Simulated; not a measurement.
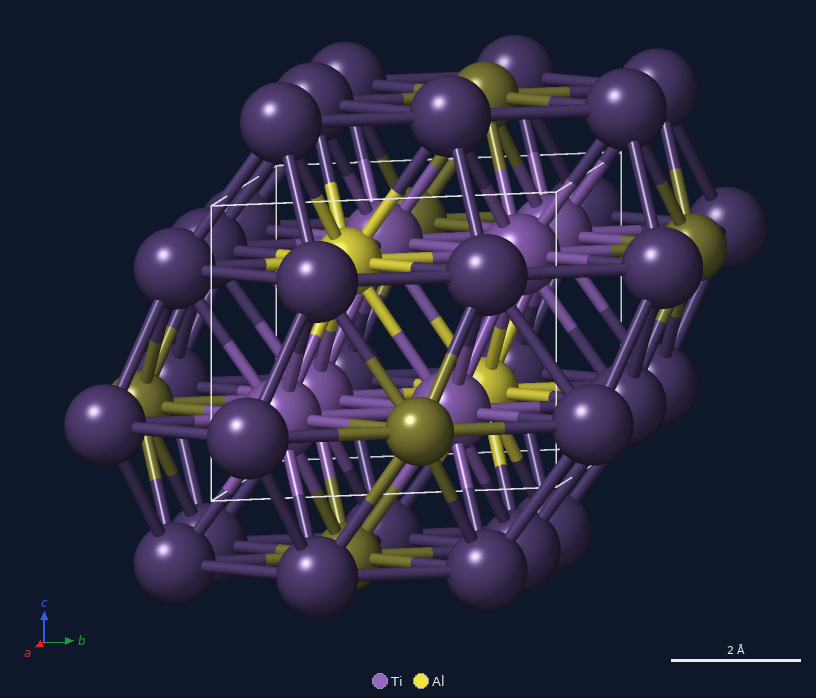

Structure drawing (ball-and-stick), viewed slightly off an axis. The wireframe shows the conventional unit cell. Bonds that leave the box are completed with the atoms at their other ends, in fainter colours. Cell: a = 5.69 Å, b = 5.69 Å, c = 4.61 Å, α = 90.00°, β = 90.00°, γ = 120.00°.

It goes back to a structure as deposited in the Crystallography Open Database. Earlier steps of the study, as a rule a relaxation of our own, may have changed the cell and positions, so they can lie some per cent off the listed ones. The program was used for an electronic-structure calculation on it.

Question: What does the picture show?

Answer: This is Ti3Al. Space group: P6_3/mmc (No. 194). Lattice: primitive hexagonal. In the cell are 6 Ti, 2 Al, which makes 2 formula units. The Ti atoms are each bonded to eight Ti and four Al in an anticuboctahedral arrangement (about 2.8 to 2.9 Å to Ti, 2.8 Å to Al). The neighbours of Al are twelve Ti in an anticuboctahedral arrangement at about 2.8 Å. The bonds build a three-dimensional framework.

Electronic-structure method: DFT PBEsol, scalar-relativistic, plane waves, PAW. Parameters: a 420 eV plane-wave basis, k-grid 6×6×8, Gaussian smearing of 0.1 eV, no spin polarisation.

Question: What does the calculation say: metal or gapped?

Answer: A metal: bands cross the Fermi level.

Question: What are the atomic charges by Bader's partition?

Answer: Ti +0.34 e; Al -1.01 e.

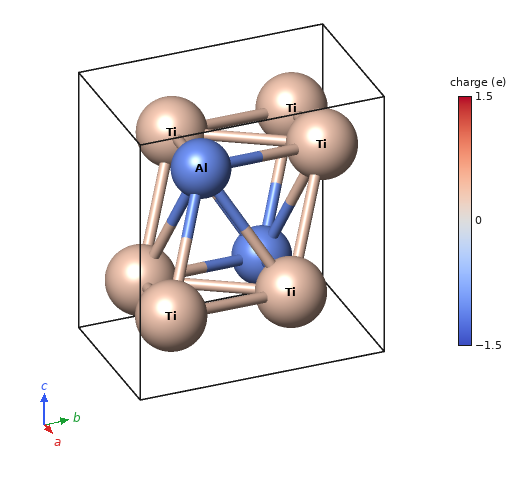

The atoms coloured by those charges. The run's cell of 8 atoms is drawn.

Question: Are forces and stress small enough to call this relaxed?

Answer: Yes. All forces vanish to within 0.01 eV/Å. The pressure is 0.0 GPa, close to zero.

The PBEsol single point behind this (8 atoms in its input) took 32 s (wall time) on 2 threads of Intel Xeon 6975P-C (Granite Rapids), with a peak memory of 0.82 GiB. Command: `dft run input.yaml --threads 2 --pin off --max-ram 5120MiB --backend cpu --events-out ev --progress --plain --runs-dir out`. The host was shared with other jobs. The program was a development build.
